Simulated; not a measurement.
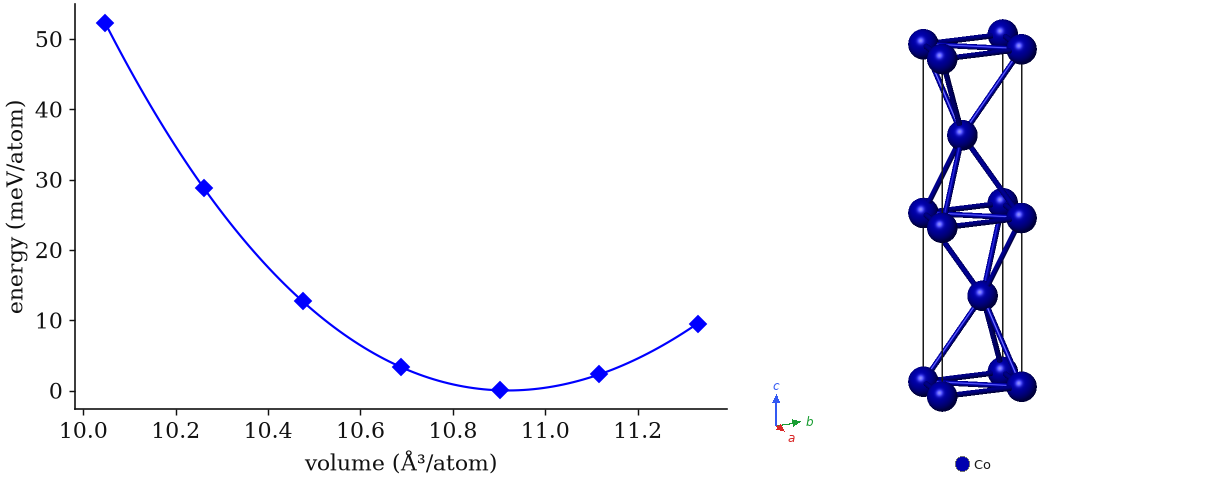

The figure shows the energy against volume for Co, space group P6_3/mmc (No. 194). The conventional cell is drawn beside the plot.

Structure:
```xyz
4
Lattice="2.4706 0.0000 0.0000 -1.2353 2.1396 0.0000 0.0000 0.0000 8.0882" Properties=species:S:1:pos:R:3 pbc="T T T"
Co    1.2353    0.7132    6.0662
Co    0.0000    0.0000    4.0441
Co    0.0000    1.4264    2.0221
Co    0.0000    0.0000    0.0000
```

How it was computed, with an electronic-structure code: plane-wave DFT, collinear spins; energies at scaled volumes of the given cell, shape and fractions fixed, counted from the fit's minimum, third-order Birch-Murnaghan fit. Level: PBE, collinear spin.

k mesh 12×12×4; occupations Fermi–Dirac; smearing width 0.05 eV; potentials built-in PAW; wave cutoff 420 eV; density cutoff 1680 eV.

This calculation gives: equilibrium volume 10.92 Å³/atom and bulk modulus 210 GPa.

Now the level changes from PBE to PBE with D4. What happens?

The equilibrium volume falls from 10.92 to 10.62 Å³/atom (−2.7 %) and the bulk modulus rises from 210 to 223 GPa (+6.2 %).

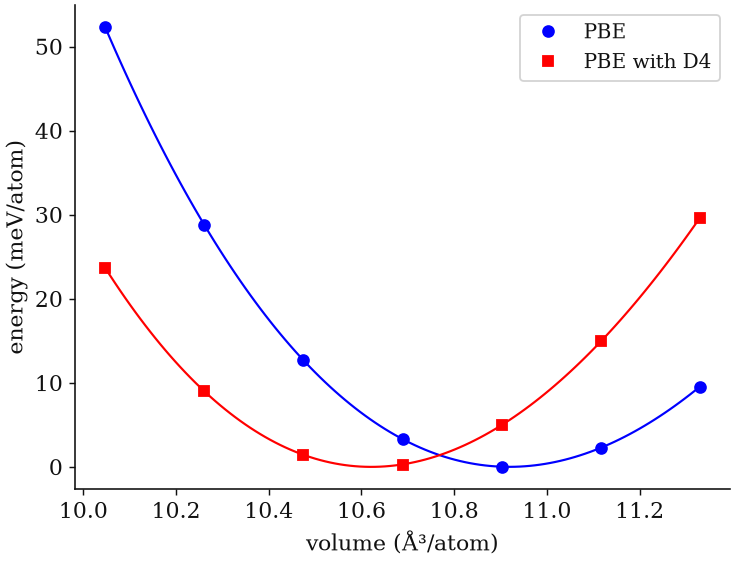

The two results together.

For both, limits of the calculation: the atomic fractions, and in a volume scan the shape, are frozen while scaling, which makes layered, chain and framework solids too stiff.

V0 and the bulk modulus come from third-order Birch–Murnaghan fits.

Wall times with 4 atoms in the input: PBE single point (7 runs), 36 to 43 s each; PBE+D4 single point (7 runs), 36 to 44 s each; PBE equation of state, 4.5 min; PBE+D4 equation of state, 4.7 min. They ran on 2 threads of Intel Xeon at 2.5 GHz (Skylake/Cascade Lake). Each time covers all that its run computed. The hosts were shared with other jobs. The program was a development build.
